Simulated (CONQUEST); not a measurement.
## TiO: single-point calculation at one volume of an equation of state

System: TiO (4 atoms in the cell).
Method: Kohn-Sham DFT of a periodic cell, PBEsol, PseudoDojo NC PBEsol, no spin polarisation (CONQUEST 1.3).

The structure derives from an entry of the Crystallography Open Database. It belongs to a series of runs on one base structure; here: volume scaled by 1.0.

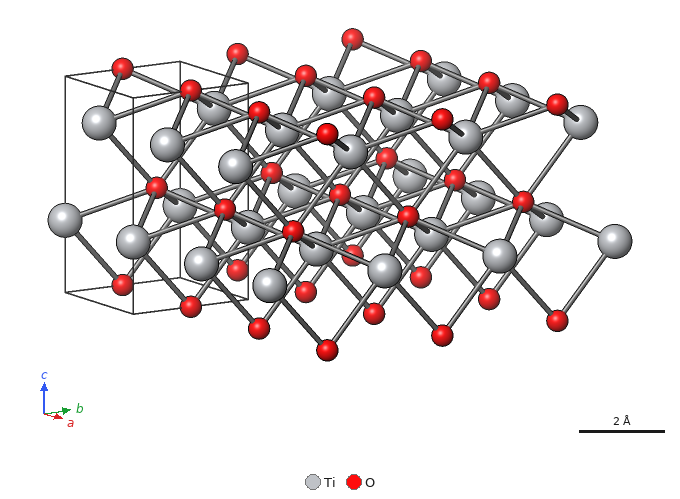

Figure 1. The input geometry (ball-and-stick view of the cell of the calculation, repeated 3 × 3 × 1, seen at an oblique angle). Near neighbours in the crystal (not all of them lie inside the picture): Ti has 6 O at 2.38 Å; O has 6 Ti at 2.38 Å.

### Results in brief

- outcome: converged
- space group (tolerance 0.01 Å): P-6m2 (187)
- electrons treated: 36
- free energy: −4127.4359 eV
- Fermi energy: −6.090 eV
- gap on the k-point mesh: none (metallic)
- pressure: −39.47 GPa
- largest force (length of the vector): 0.014 eV/Å
- hardware: 1 thread of AMD EPYC (Zen 3), 32 GiB of memory available, shared host
- wall time: 6 min
- peak memory: 0.87 GiB

### Remarks

The cell is under a tension of 39 GPa at this level, so it is not at its volume of zero pressure.

### Input
```
IO.Title TiO
IO.Coordinates coords.dat
IO.FractionalAtomicCoords T
IO.Iprint 2
IO.Iprint_init 1
General.NumberOfSpecies 2
General.PseudopotentialType hamann
AtomMove.TypeOfRun static
AtomMove.FullStress T
Grid.PointsAlongX 32
Grid.PointsAlongY 36
Grid.PointsAlongZ 60
DM.SolutionMethod diagon
Diag.MPMesh T
Diag.GammaCentred T
Diag.MPMeshX 9
Diag.MPMeshY 8
Diag.MPMeshZ 5
Diag.kT 0.00183747
minE.SCTolerance 1e-6
SC.MaxIters 100
IO.AtomChargeOutput T
%block ChemicalSpeciesLabel
1 47.880 Ti
2 16.000 O
%endblock
```

Launched with:
```bash
OMP_NUM_THREADS=1 Conquest
```

### Output
```
Simulation cell dimensions:     5.7278 a0 x     6.1184 a0 x     9.9208 a0

      Atomic coordinates (a0)
         Atom         X         Y         Z  Species
            1    0.0000    0.0000    3.3069        1
            2    2.8639    0.0000    8.2673        1
            3    0.0000    3.0592    0.0000        2
            4    2.8639    3.0592    4.9604        2

         Monkhorst-Pack mesh:   9 x   8 x   5 gamma-centred
        This calculation includes non-local pseudopotentials,
         with a maximum core radius of      8.22691935

    Job title: TiO
    Job to be run: static calculation

    Ground state search:
      Support functions represented with PAO basis
      1:1 PAO to SF mapping
      Non-spin-polarised electrons
      Solving for the K matrix using diagonalisation
      Using Fermi-Dirac smearing

    Integration grid size:     32 x   36 x   60

    Integration grid spacing:  0.179 a0 x 0.170 a0 x 0.165 a0

    Number of species:  2
    --------------------------------------------------------
    |   #  mass (au)  Charge (e)  SF Rad (a0)  NSF  Label  |
    --------------------------------------------------------
    |   1     47.880      12.000        8.413   19  Ti     |
    |   2     16.000       6.000        5.191   13  O      |
    --------------------------------------------------------
          SCF tolerance:                 0.00000100
          SCF iterations:               100

    LibXC version:  6. 2. 2
    Using the GGA functional Perdew, Burke & Ernzerhof SOL
    Using the GGA functional Perdew, Burke & Ernzerhof SOL

           radial cut-off to be used is taken to be max PAO cut-off radius for this species:    8.226919

           greatest ang. mom. for making density from PAOs:  2

           radial cut-off to be used is taken to be max PAO cut-off radius for this species:    4.856058

           greatest ang. mom. for making density from PAOs:  2
    Minimum blocs/proc is     1080. Maximum blocs/proc is     1080
    set_atom_dens: In set_atomic_density, electrons :      36.000000000000
 matrix_size & matrix_size_padH =           64          64

    Screened ion int: energy:    -118.414909352445 Ha

    new_SC_potl: Starting.  Tolerance:  0.10000E-05

    PulayMixSC: Starting Pulay mixing, A_up =  0.500 A_dn =  0.500
    PulayMixSC: Spin non-polarised calculation.
          Harris-Foulkes Energy            :      -151.741295771782177 Ha
          GroundState Energy (E-(1/2)TS)   :      -151.741315973565690 Ha
          Free Energy (E-TS)               :      -151.741336175349204 Ha
          DFT Total Energy                 :      -151.504141556805735 Ha
          Total number of electrons        :        35.999999999999460
    PulayMixSC: Pulay iteration     1 residual:              0.62170E-02
          Harris-Foulkes Energy            :      -151.770101353413622 Ha
          GroundState Energy (E-(1/2)TS)   :      -151.770167517499829 Ha
          Free Energy (E-TS)               :      -151.770233681586006 Ha
          DFT Total Energy                 :      -151.203461908550167 Ha
          Total number of electrons        :        36.000010956923063
    PulayMixSC: Pulay iteration     2 residual:              0.96798E-02
          Harris-Foulkes Energy            :      -151.681828585251537 Ha
          GroundState Energy (E-(1/2)TS)   :      -151.681872010220246 Ha
          Free Energy (E-TS)               :      -151.681915435188955 Ha
          DFT Total Energy                 :      -151.675694052725675 Ha
          Total number of electrons        :        36.000011872385642
    PulayMixSC: Pulay iteration     3 residual:              0.15275E-02
          Harris-Foulkes Energy            :      -151.681914394215141 Ha
          GroundState Energy (E-(1/2)TS)   :      -151.681966532997137 Ha
          Free Energy (E-TS)               :      -151.682018671779133 Ha
          DFT Total Energy                 :      -151.674241512870310 Ha
          Total number of electrons        :        36.000018590328622
    PulayMixSC: Pulay iteration     4 residual:              0.11192E-02
          Harris-Foulkes Energy            :      -151.680380678518134 Ha
          GroundState Energy (E-(1/2)TS)   :      -151.680427678287373 Ha
          Free Energy (E-TS)               :      -151.680474678056612 Ha
          DFT Total Energy                 :      -151.680362201549940 Ha
          Total number of electrons        :        36.000018085433943
    PulayMixSC: Pulay iteration     5 residual:              0.65501E-04
          Harris-Foulkes Energy            :      -151.680376028186259 Ha
          GroundState Energy (E-(1/2)TS)   :      -151.680423191620150 Ha
          Free Energy (E-TS)               :      -151.680470355054013 Ha
          DFT Total Energy                 :      -151.680375473615186 Ha
          Total number of electrons        :        36.000018873379467
    PulayMixSC: Pulay iteration     6 residual:              0.12355E-04
          Harris-Foulkes Energy            :      -151.680375719342692 Ha
          GroundState Energy (E-(1/2)TS)   :      -151.680422866983150 Ha
          Free Energy (E-TS)               :      -151.680470014623580 Ha
          DFT Total Energy                 :      -151.680375550328336 Ha
          Total number of electrons        :        36.000019104209464
    PulayMixSC: Pulay iteration     7 residual:              0.66427E-05
          Harris-Foulkes Energy            :      -151.680375488447879 Ha
          GroundState Energy (E-(1/2)TS)   :      -151.680422665808550 Ha
          Free Energy (E-TS)               :      -151.680469843169220 Ha
          DFT Total Energy                 :      -151.680375487864637 Ha
          Total number of electrons        :        36.000018845802558
    PulayMixSC: Pulay iteration     8 residual:              0.40732E-06
    PulayMixSC: Reached SCF tolerance of  0.40732E-06 after      8 iterations
      | Number of electrons      =        36.000019
      |* band energy as 2Tr[K.H] =       -36.792822771942248 Ha
      |  screened ion-ion energy =      -118.414909352444681 Ha
      |  Ha correction           =         0.455471840783239 Ha
      |  XC correction           =         3.071891592250535 Ha
      | GS Energy as E-(1/2)TS   =      -151.680422665808550 Ha
      | Free Energy as E-TS      =      -151.680469843169220 Ha
      |* Harris-Foulkes energy   =      -151.680375488447879 Ha
      |* DFT total energy        =      -151.680375487864637 Ha
      |  estimated accuracy      =        -0.000000000583242 Ha

    force: Forces on atoms (Ha/a0)
    force:  Atom   X              Y              Z
    force:     1  -0.0000000000   0.0000000000  -0.0000937450
    force:     2   0.0000000000  -0.0000000000  -0.0000937478
    force:     3  -0.0000000000   0.0000000000  -0.0002736780
    force:     4   0.0000000000   0.0000000000  -0.0002736827

    force: Maximum force :        0.00027368(Ha/a0) on atom         4 in z direction
    force: Force Residual:        0.00020456 Ha/a0
    force: Total stress:         32.72592095     0.00000000     0.00000000 GPa
                             0.00000000    52.99227340     0.00000000
                             0.00000000     0.00000000    32.69574829
    force: Average pressure:    -39.47131421 GPa

    force: Finished force
    get_E_and_F: Change in energy during last step of electronic optimisation:  0.23089E-06

    BIBLIOGRAPHY: Please consider citing the following references in the conquest.bib file

    CONQUEST:         Bowler2002pt, Miyazaki2004, Nakata2020
    Basis:            Bowler2019
    DM:               Bowler:2006xr
    Pseudopotentials: Hamann2013, Bowler2019
    XC references from LibXC:
```

### File coords.dat
```
    5.7277598837     0.0000000000     0.0000000000
    0.0000000000     6.1183662737     0.0000000000
    0.0000000000     0.0000000000     9.9207711327
4
  0.0000000000   0.0000000000   0.3333333330 1 T T T
  0.5000000000   0.0000000000   0.8333333330 1 T T T
  0.0000000000   0.5000000000   0.0000000000 2 T T T
  0.5000000000   0.5000000000   0.5000000000 2 T T T
```
